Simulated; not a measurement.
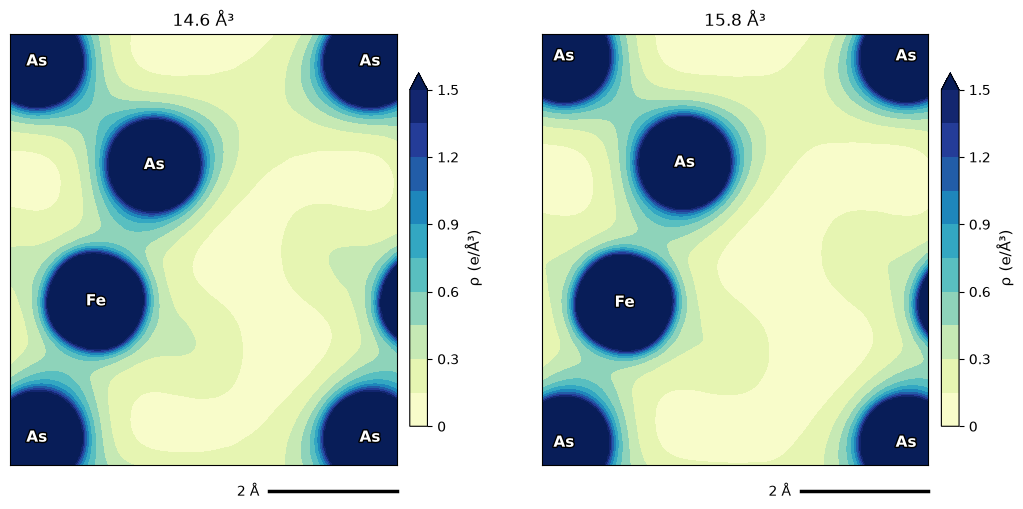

FeAs2. The valence charge density (pseudo) of cells scaled evenly to different volumes (given per atom above each panel), on the (001) plane of each (indices in the axes of the cell below), at one length scale and on one colour scale.

The program warned that a starting moment wasn't kept; spin-polarised, but the moments vanished.

Theory: Kohn-Sham DFT of a periodic cell, PBEsol, built-in PAW.

In a PAW calculation such maps are meaningful between the atoms, not at the nuclei.

The largest cell:

```cif
data_structure
_symmetry_space_group_name_H-M 'P 1'
_symmetry_Int_Tables_number 1
_cell_length_a 5.3710
_cell_length_b 6.0646
_cell_length_c 2.9201
_cell_angle_alpha 90.000
_cell_angle_beta 90.000
_cell_angle_gamma 90.000
_cell_volume 95.12
loop_
_atom_site_label
_atom_site_type_symbol
_atom_site_fract_x
_atom_site_fract_y
_atom_site_fract_z
_atom_site_occupancy
As1 As 0.32370 0.86240 0.50000 1
As2 As 0.67630 0.13760 0.50000 1
As3 As 0.82370 0.63760 0.00000 1
As4 As 0.17630 0.36240 0.00000 1
Fe1 Fe 0.50000 0.50000 0.50000 1
Fe2 Fe 0.00000 0.00000 0.00000 1
```

| volume (Å³/atom) | Fe–As contact in the plane (Å) | ρ at its midpoint (e/Å³) | pressure (GPa) | gap on the mesh (eV) | 
| --- | --- | --- | --- | --- |
| 14.63 | 2.330 | 0.567 | 0.3 | 0.31 | 
| 14.94 | 2.346 | ? | ? | ? | 
| 15.85 | 2.393 | 0.507 | −10.6 | 0.27 | 

### What values belong in the row with question marks?

Over the known rows ln ρ falls by 1.78 per Å of Fe–As distance (the line through the two), which gives 0.551 e/Å³ at 2.346 Å; the calculation gives 0.551 e/Å³. For the pressure, a straight line in volume between the neighbouring rows gives −2.5 GPa; the calculation gives −2.9, lower because pressure rises ever faster on compression. For the gap on the mesh, a straight line in volume between the neighbouring rows gives 0.30 eV; the calculation gives 0.30.

Run times: 3 timed runs behind this (PBEsol single point; inputs of 6 atoms) needed 41 to 48 s of wall time each, on one thread of Intel Xeon at 2.3 GHz. Launch command: `dft run input.yaml --threads 1 --pin off --max-ram 3584MiB --backend cpu --events-out ev --progress --plain --runs-dir out`. The hosts were shared with other jobs. The program was a development build.
